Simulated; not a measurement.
# Y: one change and its effect

System: Y (4 atoms in the cell).
Method of run A: Kohn-Sham DFT of a periodic cell, PBE, built-in PAW, no spin polarisation.

The structure derives from a Materials Project entry. Text and figures count atoms from 1; the logs count them from 0 in places.

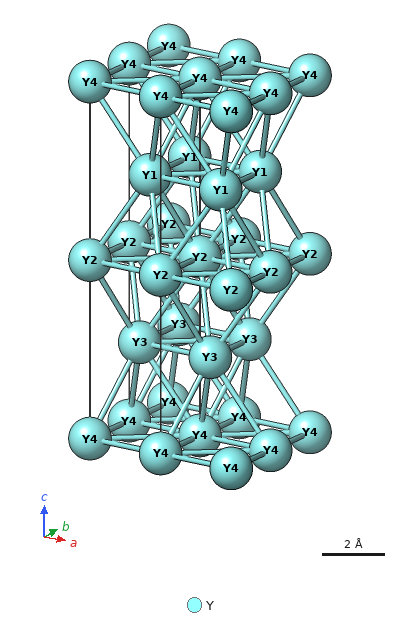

Fig. 1: The input geometry (ball-and-stick view of the cell of the calculation, repeated 2 × 2 × 1, seen slightly off an axis; atoms are numbered from 1 in the order of the input). An atom can appear more than once, as a periodic image. Near neighbours in the periodic cell (some may lie outside the picture): Y has 12 Y at 3.63 to 3.64 Å.

### The input, run A
```yaml
crystal:
  lattice:
    - [3.6425441402, 0.0, 0.0]
    - [-1.8212720701, 3.1545357598, 0.0]
    - [0.0, 0.0, 11.84413035]
  atoms:
    - { symbol: "Y", position: [0.6666666667, 0.3333333333, 0.75] }
    - { symbol: "Y", position: [0.0, 0.0, 0.5] }
    - { symbol: "Y", position: [0.3333333333, 0.6666666667, 0.25] }
    - { symbol: "Y", position: [0.0, 0.0, 0.0] }
hamiltonian:
  xc: pbe
  pseudopotentials: { kind: paw }
kpoints:
  mp_grid: { grid: [8, 8, 3] }
scf:
  occupations: { method: fermi_dirac, width: 0.05 }
output:
  forces: true
  stress: true
  eigenvalues: true
relax:
  f_tol: 0.01
  max_steps: 40
  cell: { stress_tol: 0.05 }
```

Command:
```bash
dft run input.yaml --threads 2 --pin off --max-ram 5632MiB --backend cpu --events-out ev --progress --plain --runs-dir out
```

Hardware: 2 threads of Arm Neoverse V2, 112 GiB of memory available, shared host.

### Output, shortened to warnings, some set-up lines, iterations and results (run A)
```
Basis set: ecut = 420 eV, 2631 PW (Γ), exchange–correlation on 50×50×160 points (8 copies of the dense FFT grid, shifted against one another)
Symmetry: 24 space group operations
k-points: 20 of 192
Initial density: superposition of atomic densities (neutral atoms: chi_scale 0, normalization atom), corrected by the library's trained network
[...]
SCF iter   1: F=—  HF=-15394.626308 eV  |F-HF|=—  |Δ(HF+E_count)|=         —  Δρ=1.41e-3  dr2=2.43e-3  ethr=1.77e-3  ⟨swp⟩=5.5  Hψ=2296  notcnv=0
SCF iter   2: F=—  HF=-15394.626517 eV  |F-HF|=—  |Δ(HF+E_count)|=   2.09e-4  Δρ=8.51e-4  dr2=7.43e-4  ethr=5.53e-6  ⟨swp⟩=2.1  Hψ=1056  notcnv=0
SCF iter   3: F=—  HF=-15394.627095 eV  |F-HF|=—  |Δ(HF+E_count)|=   5.78e-4  Δρ=1.46e-4  dr2=2.90e-5  ethr=1.69e-6  ⟨swp⟩=2.0  Hψ=661  notcnv=0
SCF iter   4: F=—  HF=-15394.627107 eV  |F-HF|=—  |Δ(HF+E_count)|=   1.22e-5  Δρ=3.50e-5  dr2=3.01e-6  ethr=6.59e-8  ⟨swp⟩=2.1  Hψ=700  notcnv=0
SCF iter   5: F=—  HF=-15394.627107 eV  |F-HF|=—  |Δ(HF+E_count)|=   8.94e-8  Δρ=1.05e-5  dr2=1.82e-7  ethr=6.83e-9  ⟨swp⟩=1.9  Hψ=620  notcnv=0
[... 11 lines ...]
SCF iter   3: F=—  HF=-15394.662438 eV  |F-HF|=—  |Δ(HF+E_count)|=   3.95e-8  Δρ=2.08e-6  dr2=6.27e-9  ethr=1.45e-10  ⟨swp⟩=2.7  Hψ=1002  notcnv=0
SCF iter   4: F=—  HF=-15394.662438 eV  |F-HF|=—  |Δ(HF+E_count)|=  7.68e-10  Δρ=4.18e-7  dr2=2.05e-10  ethr=1.43e-11  ⟨swp⟩=2.2  Hψ=685  notcnv=0
SCF iter   5: F=-15394.662438 eV  HF=-15394.662438 eV  |F-HF|=0.00e0  |Δ(HF+E_count)|=  5.09e-11  Δρ=8.00e-8  dr2=8.09e-12  ethr=1.00e-12  ⟨swp⟩=4.3  Hψ=1788  notcnv=0
SCF 3 converged in 5 iterations: F = -15394.662438 eV  dr2 = 8.09e-12
relax step   3: F+E_penalty+E_count = -15394.66243791 eV  Δ(F+E_penalty+E_count) = +1.553e-4 eV  max|allowed force component| = 9.252e-18 eV/Å  Δτ_max = 0.0000 Å  P = +0.035 …
basis re-selected at this cell: Δ(F+E_penalty+E_count) = +1.553e-4 eV, ΔP = +0.000 GPa vs the last step (what re-selecting the basis moved, of the pressure what is left beyond the Pulay correction that the steps carried, after the strain that the cell walked since its last selection, with what the …
SCF converged after 5 iterations
Free energy (F): -15394.662438 eV
Harris-Foulkes:  -15394.662438 eV  (|F-HF|=0.00e0)
Internal energy: -15394.604486 eV  (E = F + TS)
E sigma→0 (E₀):  -15394.633462 eV
Entropy (-TS):   -0.057952 eV (-14.488 meV/atom)
Fermi energy:    9.503770 eV
--- Per-component energies (eV) ---
  E_band       = -479.593929
  E_kinetic    = 1218.755489
  E_local      = -2439.006201  (includes V_loc(G=0)·N_el)
  E_nonlocal   = 200.848811
  E_hartree    = 773.630969
  E_xc         = -691.804374
  E_vxc        = -794.253800  (∫ρ·V_xc dr)
  E_paw        = -11301.510401  (= ΣΔE_a)
  E_vpaw       = -213.200149  (= ΣTr[D̂ρ^β])
  E_aug_tail   = 0.000014  (compensation charges beyond the density's cutoff)
  E_ewald      = -3155.518793
  E_smearing   = -0.057952  (= −TS)
  E_closure    = 0.000000  (closes the sum)
  Σ components = -15394.662438   (vs F -15394.662438, Δ=0.00e0)
--- Forces (eV/Å), atoms counted from 1 ---
  atom   1  Y     -0.00000000     0.00000000     0.00000000
  atom   2  Y      0.00000000    -0.00000000    -0.00000000
  atom   3  Y      0.00000000    -0.00000000     0.00000000
  atom   4  Y     -0.00000000     0.00000000     0.00000000
  max |Σ_I F_I| component: 2.31e-18 eV/Å
--- Stress (GPa, compression-positive) ---
        0.041492       0.000000      -0.000000
       -0.000000       0.041492       0.000000
       -0.000000       0.000000       0.021144
  P = ⅓ Tr σ = 0.0347 GPa (0.347 kbar)
--- Relaxed structure (2 steps of the walk, 2 accepted, 1 SCFs on fresh bases) ---
  F+E_penalty+E_count = -15394.66243791 eV   max|allowed force component| = 9.252e-18 eV/Å   (the final SCF, on the basis selected at the relaxed cell)
  cell:  # Å, volume = 129.7810 Å³
    - [3.5948923127420773, -1.8184564025080927e-34, 0.0]
    - [-1.7974461563710387, 3.1132680667040318, -1.9863857139375312e-18]
    - [0.0, -7.458153310860999e-18, 11.596013036948936]
  atoms:
    - { symbol: Y, position: [0.6666666666666667, 0.33333333333333337, 0.7499999999999999] }
[...]
```

Run B used a changed input.

### The two runs side by side

```csv
quantity,run A,run B
outcome,converged,converged
free energy per atom (eV),−3848.6656,−3855.4576
"energy per atom, smearing taken to zero (eV)",−3848.6584,−3855.4499
gap on the mesh (eV),0.00,0.00
pressure (GPa),0.03,0.01
volume per atom (Å³),32.45,33.80
largest force (eV/Å),0.000,0.000
SCF iterations,15,14
irreducible k-points,20,20
wall time (shared host),5.8 s,5.7 s
```

What was changed in the input?

The change (lines with − go, lines with + come):
```diff
-  xc: pbe
+  xc: rpbe
```

The total energies belong to different methods, so their difference says nothing on which is more stable or more accurate. The volume per atom goes from 32.45 to 33.80 Å³. The functional changes from PBE to RPBE. The SCF takes 14 iterations over all geometry steps against 15.

### Output, shortened to warnings, some set-up lines, iterations and results (run B)
```
Basis set: ecut = 420 eV, 2631 PW (Γ), exchange–correlation on 50×50×160 points (8 copies of the dense FFT grid, shifted against one another)
Symmetry: 24 space group operations
k-points: 20 of 192
Initial density: superposition of atomic densities (neutral atoms: chi_scale 0, normalization atom), corrected by the library's trained network
[...]
SCF iter   1: F=—  HF=-15421.824024 eV  |F-HF|=—  |Δ(HF+E_count)|=         —  Δρ=2.38e-3  dr2=3.78e-3  ethr=1.77e-3  ⟨swp⟩=5.3  Hψ=2307  notcnv=0
SCF iter   2: F=—  HF=-15421.826350 eV  |F-HF|=—  |Δ(HF+E_count)|=   2.33e-3  Δρ=1.40e-3  dr2=1.29e-3  ethr=8.60e-6  ⟨swp⟩=2.1  Hψ=1018  notcnv=0
SCF iter   3: F=—  HF=-15421.828132 eV  |F-HF|=—  |Δ(HF+E_count)|=   1.78e-3  Δρ=2.04e-4  dr2=5.56e-5  ethr=2.93e-6  ⟨swp⟩=3.0  Hψ=1048  notcnv=0
SCF iter   4: F=—  HF=-15421.828151 eV  |F-HF|=—  |Δ(HF+E_count)|=   1.89e-5  Δρ=5.13e-5  dr2=5.13e-6  ethr=1.26e-7  ⟨swp⟩=2.0  Hψ=659  notcnv=0
SCF iter   5: F=—  HF=-15421.828151 eV  |F-HF|=—  |Δ(HF+E_count)|=   2.01e-7  Δρ=1.41e-5  dr2=6.14e-7  ethr=1.17e-8  ⟨swp⟩=1.9  Hψ=625  notcnv=0
[... 10 lines ...]
SCF iter   3: F=—  HF=-15421.830472 eV  |F-HF|=—  |Δ(HF+E_count)|=   5.12e-8  Δρ=1.80e-6  dr2=3.82e-9  ethr=3.21e-10  ⟨swp⟩=3.0  Hψ=1035  notcnv=0
SCF iter   4: F=—  HF=-15421.830472 eV  |F-HF|=—  |Δ(HF+E_count)|=  1.67e-10  Δρ=2.58e-7  dr2=1.28e-10  ethr=8.69e-12  ⟨swp⟩=2.7  Hψ=1004  notcnv=0
SCF iter   5: F=-15421.830472 eV  HF=-15421.830472 eV  |F-HF|=5.46e-12  |Δ(HF+E_count)|=  2.00e-11  Δρ=7.96e-8  dr2=9.43e-12  ethr=1.00e-12  ⟨swp⟩=4.4  Hψ=1708  notcnv=0
SCF 3 converged in 5 iterations: F = -15421.830472 eV  dr2 = 9.43e-12
relax step   3: F+E_penalty+E_count = -15421.83047232 eV  Δ(F+E_penalty+E_count) = +2.063e-5 eV  max|allowed force component| = 2.284e-17 eV/Å  Δτ_max = 0.0000 Å  P = +0.012 …
basis re-selected at this cell: Δ(F+E_penalty+E_count) = +2.063e-5 eV, ΔP = +0.000 GPa vs the last step (what re-selecting the basis moved, of the pressure what is left beyond the Pulay correction that the steps carried, after the strain that the cell walked since its last selection, with what the …
SCF converged after 5 iterations
Free energy (F): -15421.830472 eV
Harris-Foulkes:  -15421.830472 eV  (|F-HF|=5.46e-12)
Internal energy: -15421.768723 eV  (E = F + TS)
E sigma→0 (E₀):  -15421.799597 eV
Entropy (-TS):   -0.061750 eV (-15.437 meV/atom)
Fermi energy:    9.143001 eV
--- Per-component energies (eV) ---
  E_band       = -499.947890
  E_kinetic    = 1216.048120
  E_local      = -2494.907022  (includes V_loc(G=0)·N_el)
  E_nonlocal   = 196.863402
  E_hartree    = 792.313458
  E_xc         = -692.523130
  E_vxc        = -792.911861  (∫ρ·V_xc dr)
  E_paw        = -11326.401434  (= ΣΔE_a)
  E_vpaw       = -209.667475  (= ΣTr[D̂ρ^β])
  E_aug_tail   = 0.000015  (compensation charges beyond the density's cutoff)
  E_ewald      = -3112.874481
  E_core_change = -0.287650  (= ΣΔE_core)
  E_smearing   = -0.061750  (= −TS)
  E_closure    = -0.000000  (closes the sum)
  Σ components = -15421.830472   (vs F -15421.830472, Δ=0.00e0)
--- Forces (eV/Å), atoms counted from 1 ---
  atom   1  Y     -0.00000000    -0.00000000     0.00000000
  atom   2  Y      0.00000000     0.00000000     0.00000000
  atom   3  Y      0.00000000     0.00000000    -0.00000000
  atom   4  Y     -0.00000000     0.00000000     0.00000000
  max |Σ_I F_I| component: 9.25e-18 eV/Å
--- Stress (GPa, compression-positive) ---
        0.041374       0.000000       0.000000
       -0.000000       0.041374       0.000000
        0.000000       0.000000      -0.045451
  P = ⅓ Tr σ = 0.0124 GPa (0.124 kbar)
--- Relaxed structure (2 steps of the walk, 2 accepted, 1 SCFs on fresh bases) ---
  F+E_penalty+E_count = -15421.83047232 eV   max|allowed force component| = 2.284e-17 eV/Å   (the final SCF, on the basis selected at the relaxed cell)
  cell:  # Å, volume = 135.1875 Å³
    - [3.6446503958707526, 9.092282012540464e-35, -2.0457634528216044e-34]
    - [-1.8223251979353763, 3.156359830737083, -4.226359347674391e-19]
    - [-6.652023439647063e-34, -1.5868436699166366e-18, 11.751523526740113]
  atoms:
[...]
```

For run B: Points of doubt noted for this run: forces on files of another functional.
